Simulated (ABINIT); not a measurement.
Effective mass calculation, with input and output: InSe (part 1 of 3)

InSe (R3m, 4 atoms in the cell), computed with Kohn-Sham DFT of a periodic cell, PBE, spin-orbit coupling, JTH PAW PBE v2.0 sp, no spin polarisation (ABINIT 10.8.3).

The structure derives from an entry of the Crystallography Open Database.

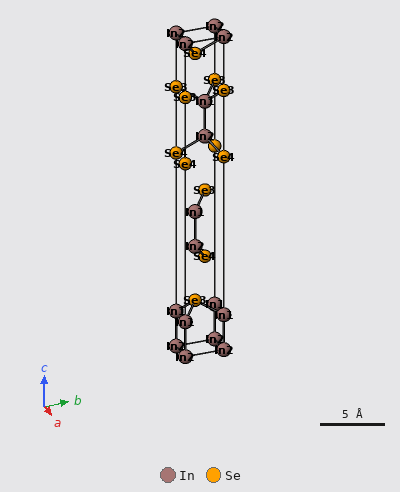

Fig. 1: The structure (ball-and-stick view of the cell 3 times as large as that of the calculation, set on its symmetry axes, seen slightly off an axis; atoms are numbered from 1 in the order of the input).

Summary

- outcome: converged
- space group (tolerance 0.01 Å): R3m (160)
- electrons treated: 18
- free energy: −635.9884 eV
- Fermi energy: −0.106 eV
- pressure: 3.60 GPa
- largest force (length of the vector): 0.594 eV/Å
- hardware: 1 thread of Arm Neoverse V1, 24 GiB of memory available, shared host

Input
```
# Datasets
ndtset 3

# Pseudopotentials
pp_dirpath "./"
pseudos "In.GGA_PBE-JTH_sp.xml, Se.GGA_PBE-JTH.xml"

# Structure
acell 8.7502533297 8.7502533297 8.7502533297 Angstrom
rprim
     0.2285648112     0.1319619553     0.9645435031
    -0.2285648112     0.1319619553     0.9645435031
     0.0000000000    -0.2639239105     0.9645435031
ntypat 2
znucl 49 34
natom 4
typat 1 1 2 2
xred
   0.8886000000   0.8886000000   0.8886000000
            0.0            0.0            0.0
   0.1719000000   0.1719000000   0.1719000000
   0.3835000000   0.3835000000   0.3835000000

# Plane-wave basis
ecut 10.0
pawecutdg 20.0
pawovlp 30

# Exchange and correlation
ixc 11

# Bands and occupations
occopt 1

# Spin
nspinor 2
nspden 1
pawspnorb 1

# SCF cycle
nstep 80
diemac 6.0

# Output
iomode 3
prteig 0
prtebands 0

# Dataset 1: ground state
kptopt1 4
ngkpt1 6 6 6
nshiftk1 1
shiftk1 0.0 0.0 0.0
nband1 18
tolvrs1 1.0e-14
prtden1 1
prtwf1 0

# Datasets 2 and 3: the band edges
kptopt2 0
nkpt2 1
kpt2
  1/2 1/2 1/2
istwfk2 1*1
nband2 24
getden2 1
kptopt3 0
nkpt3 1
kpt3
  1/2 1/2 1/2
istwfk3 1*1
nband3 24
getden3 1

# Dataset 2: bands at fixed density
iscf2 -2
nbdbuf2 2
tolwfr2 1.0e-20
nstep2 200

# Dataset 3: effective masses
iscf3 -3
getwfk3 2
rfelfd3 2
rfdir3 1 1 1
nqpt3 1
qpt3 0.0 0.0 0.0
tolwfr3 1.0e-20
nbdbuf3 2
nstep3 200
efmas3 1
efmas_bands3 17 20
efmas_calc_dirs3 1
efmas_n_dirs3 5
efmas_dirs3
  1 0 0
  0 1 0
  0 0 1
  1 1 0
  1 1 1
efmas_ntheta3 60
prtwf3 0
prtden3 0
prtpot3 0
```

Launched with:
```bash
abinit run.abi > log 2>&1
```

The program's output
```
.Version 10.8.3 of ABINIT
 DATASET    1 : space group R3 (#146); Bravais hR (rhombohedral)
================================================================================
 Values of the parameters that define the memory need for DATASET  1.
     intxc =       0    ionmov =       0      iscf =      17    lmnmax =      13
     lnmax =       5     mgfft =      48  mpssoang =       3    mqgrid =    3001
     natom =       4  nloc_mem =       2    nspden =       1   nspinor =       2
    nsppol =       1      nsym =       3    n1xccc =       1    ntypat =       2
    occopt =       1   xclevel =       2
       mpw =        1234          nfft =      110592          nkpt =          76
 PAW method is used; the additional fine FFT grid is defined by:
   mgfftf=        72    nfftf =    373248
================================================================================
================================================================================

 DATASET    2 : space group R3 (#146); Bravais hR (rhombohedral)
================================================================================
 Values of the parameters that define the memory need for DATASET  2.
     intxc =       0    ionmov =       0      iscf =      -2    lmnmax =      13
     lnmax =       5     mgfft =      48  mpssoang =       3    mqgrid =    3001
     natom =       4  nloc_mem =       2    nspden =       1   nspinor =       2
    nsppol =       1      nsym =       3    n1xccc =       1    ntypat =       2
    occopt =       1   xclevel =       2
       mpw =        1234          nfft =      110592          nkpt =           1
 PAW method is used; the additional fine FFT grid is defined by:
   mgfftf=        72    nfftf =    373248
================================================================================
================================================================================

 DATASET    3 : space group R3 (#146); Bravais hR (rhombohedral)
================================================================================
 Values of the parameters that define the memory need for DATASET  3 (RF).
     intxc =       0      iscf =      -3    lmnmax =      13     lnmax =       5
     mgfft =      48  mpssoang =       3    mqgrid =    3001     natom =       4
  nloc_mem =       2    nspden =       1   nspinor =       2    nsppol =       1
      nsym =       3    n1xccc =       1    ntypat =       2    occopt =       1
   xclevel =       2
      nfft =      110592          nkpt =           1
================================================================================
================================================================================

--------------------------------------------------------------------------------
------------- Echo of variables that govern the present computation ------------
--------------------------------------------------------------------------------
 -outvars: echo values of preprocessed input variables --------
            acell      1.6535582325E+01  1.6535582325E+01  1.6535582325E+01 Bohr
              amu      1.14820000E+02  7.89600000E+01
           diemac      6.00000000E+00
             ecut      1.00000000E+01 Hartree
           getden1          0
           getden2          1
           getden3          1
           getwfk1          0
           getwfk2          0
           getwfk3          2
             iscf1         17
             iscf2         -2
             iscf3         -3
                       outvar_i_n : Printing only first  50 k-points.
              ixc          11
           jdtset        1    2    3
                       outvar_i_n : Printing only first  50 k-points.
           kptopt1          4
           kptopt2          0
           kptopt3          0
         kptrlatt        6    0    0      0    6    0      0    0    6
          kptrlen1     4.53534270E+01
          kptrlen2     3.00000000E+01
          kptrlen3     3.00000000E+01
            natom           4
            nband1         18
            nband2         24
            nband3         24
           nbdbuf1          0
           nbdbuf2          2
           nbdbuf3          2
           ndtset           3
            ngfft          48      48      48
          ngfftdg          72      72      72
             nkpt1         76
             nkpt2          1
             nkpt3          1
             nqpt1          0
             nqpt2          0
             nqpt3          1
          nspinor           2
            nstep1         80
            nstep2        200
            nstep3        200
             nsym           3
           ntypat           2
        optdriver1          0
        optdriver2          0
        optdriver3          1
        pawcpxocc           2
        pawecutdg      2.00000000E+01 Hartree
          pawovlp      3.0000000000E+01
        pawspnorb           1
         pawxcdev           0
           prtden1          1
           prtden2          1
           prtden3          0
        prtebands           0
           prteig           0
            prtwf1          0
            prtwf2          1
            prtwf3          0
           rfelfd1          0
           rfelfd2          0
           rfelfd3          2
            rprim      2.2856481120E-01  1.3196195530E-01  9.6454350310E-01
                      -2.2856481120E-01  1.3196195530E-01  9.6454350310E-01
                       0.0000000000E+00 -2.6392391050E-01  9.6454350310E-01
           shiftk1     0.00000000E+00  0.00000000E+00  0.00000000E+00
           shiftk2     5.00000000E-01  5.00000000E-01  5.00000000E-01
           shiftk3     5.00000000E-01  5.00000000E-01  5.00000000E-01
          spgroup         146
           tolvrs1     1.00000000E-14
           tolvrs2     0.00000000E+00
           tolvrs3     0.00000000E+00
           tolwfr1     0.00000000E+00
           tolwfr2     1.00000000E-20
           tolwfr3     1.00000000E-20
            typat      1  1  2  2
           useylm           1
                       outvars : Printing only first  50 k-points.
           xangst     -3.2663305907E-16  7.7754735294E-10  2.2499351999E+01
                       0.0000000000E+00  0.0000000000E+00  0.0000000000E+00
                      -2.1835632524E-17  1.5041685282E-10  4.3525079998E+00
                       8.5028900183E-18  3.3557216603E-10  9.7102199996E+00
            xcart     -6.1724702531E-16  1.4693515470E-09  4.2517613289E+01
                       0.0000000000E+00  0.0000000000E+00  0.0000000000E+00
                      -4.1263365256E-17  2.8424665655E-10  8.2250480805E+00
                       1.6068133413E-17  6.3413948928E-10  1.8349656422E+01
             xred      8.8860000000E-01  8.8860000000E-01  8.8860000000E-01
                       0.0000000000E+00  0.0000000000E+00  0.0000000000E+00
                       1.7190000000E-01  1.7190000000E-01  1.7190000000E-01
                       3.8350000000E-01  3.8350000000E-01  3.8350000000E-01
            znucl       49.00000   34.00000

================================================================================

 chkinp: Checking input parameters for consistency, jdtset=   1.

 chkinp: Checking input parameters for consistency, jdtset=   2.

 chkinp: Checking input parameters for consistency, jdtset=   3.

================================================================================
== DATASET  1 ==================================================================

--- !DatasetInfo
iteration_state: {dtset: 1, }
dimensions: {natom: 4, nkpt: 76, mband: 18, nsppol: 1, nspinor: 2, nspden: 1, mpw: 1234, }
cutoff_energies: {ecut:  10.0, pawecutdg:  20.0, }
electrons: {nelect:   1.80000000E+01, charge:   0.00000000E+00, occopt:   1.00000000E+00, tsmear:   1.00000000E-02, }
meta: {optdriver: 0, ionmov: 0, optcell: 0, iscf: 17, paral_kgb: 0, }
...

 Exchange-correlation functional for the present dataset will be:
  GGA: Perdew-Burke-Ernzerhof functional - ixc=11
  J.P.Perdew, K.Burke, M.Ernzerhof, PRL 77, 3865 (1996)

 Real(R)+Recip(G) space primitive vectors, cartesian coordinates (Bohr,Bohr^-1):
 R(1)=  3.7794523  2.1820678 15.9492885  G(1)=  0.1322943  0.0763802  0.0208996
 R(2)= -3.7794523  2.1820678 15.9492885  G(2)= -0.1322943  0.0763802  0.0208996
 R(3)=  0.0000000 -4.3641355 15.9492885  G(3)=  0.0000000 -0.1527603  0.0208996
 Unit cell volume ucvol=  7.8920470E+02 bohr^3
 Angles (23,13,12)=  2.64251818E+01  2.64251818E+01  2.64251818E+01 degrees

 Coarse grid specifications (used for wave-functions):

 getcut: wavevector=  0.0000  0.0000  0.0000  ngfft=  48  48  48
         ecut(hartree)=     10.000   => boxcut(ratio)=   2.04213

 Fine grid specifications (used for densities):

 getcut: wavevector=  0.0000  0.0000  0.0000  ngfft=  72  72  72
         ecut(hartree)=     20.000   => boxcut(ratio)=   2.16321

--- Pseudopotential description ------------------------------------------------
- pspini: atom type   1  psp file is ./In.GGA_PBE-JTH_sp.xml
 Pseudopotential format is: paw10
 basis_size (lnmax)=  5 (lmn_size= 13), orbitals=   0   0   1   1   2
 Spheres core radius: rc_sph= 2.90115454
 Shapefunction is SIN type: shapef(r)=[sin(pi*r/rshp)/(pi*r/rshp)]**2
 Radius for shape functions =  2.20905649
 Compensation charge density is not taken into account in XC energy/potential

- pspini: atom type   2  psp file is ./Se.GGA_PBE-JTH.xml
 Pseudopotential format is: paw10
 basis_size (lnmax)=  4 (lmn_size=  8), orbitals=   0   0   1   1
 Spheres core radius: rc_sph= 2.21132333
 Shapefunction is BESSEL type: shapef(r,l)=aa(1,l)*jl(q(1,l)*r)+aa(2,l)*jl(q(2,l)*r)
 Radius for shape functions =  2.00656599
 Compensation charge density is not taken into account in XC energy/potential

   2.13770920E+03                                ecore*ucvol(ha*bohr**3)
--------------------------------------------------------------------------------

================================================================================

--- !BeginCycle
iteration_state: {dtset: 1, }
solver: {iscf: 17, nstep: 80, nline: 4, wfoptalg: 10, }
tolerances: {tolvrs: 1.00E-14, }
...
```
